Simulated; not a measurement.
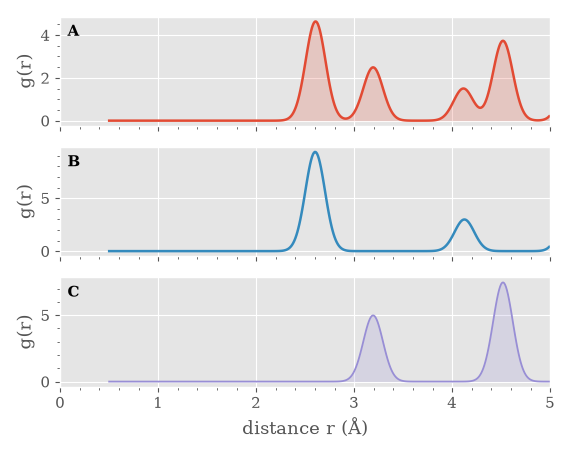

Calculated partial radial distribution functions of Si₂W, each distance broadened by a Gaussian of σ = 0.10 Å. Basis of the simulation: coordinates from a relaxation with DFT PBEsol, scalar-relativistic, plane waves, PAW.

Space group I4/mmm (No. 139). a = 3.202 Å, b = 3.202 Å, c = 7.816 Å, α = 90.00°, β = 90.00°, γ = 90.00°
```csv
atom,site,symmetry,x,y,z
Si,4e,4mm,0.0000,0.0000,0.3345
W,2a,4/mmm,0.0000,0.0000,0.0000
```

Which pair of elements belongs to which panel?

Answer. panel A is Si–Si (first distance 2.59 Å); panel B is Si–W (first distance 2.61 Å); panel C is W–W (first distance 3.20 Å).

Tabulate the first and second shells, merging distances less than 0.12 Å apart and averaging over sites.

Answer.
| pair | first shell (Å) | neighbours in it | second shell (Å) | neighbours in the second |
| --- | --- | --- | --- | --- |
| Si–Si | 2.59–2.62 | 5 Si per Si | 3.20 | 4 |
| Si–W | 2.61 | 5 W per Si | 4.13 | 4 |
| W–W | 3.20 | 4 W per W | 4.52–4.53 | 12 |

Cost: a run of the PBEsol cell relaxation behind this (3 atoms in its input) took 1.7 min on one thread of Intel Xeon Platinum 8259CL (Skylake/Cascade Lake), with a peak memory of 0.64 GiB. The host was shared, and the program was a development build.
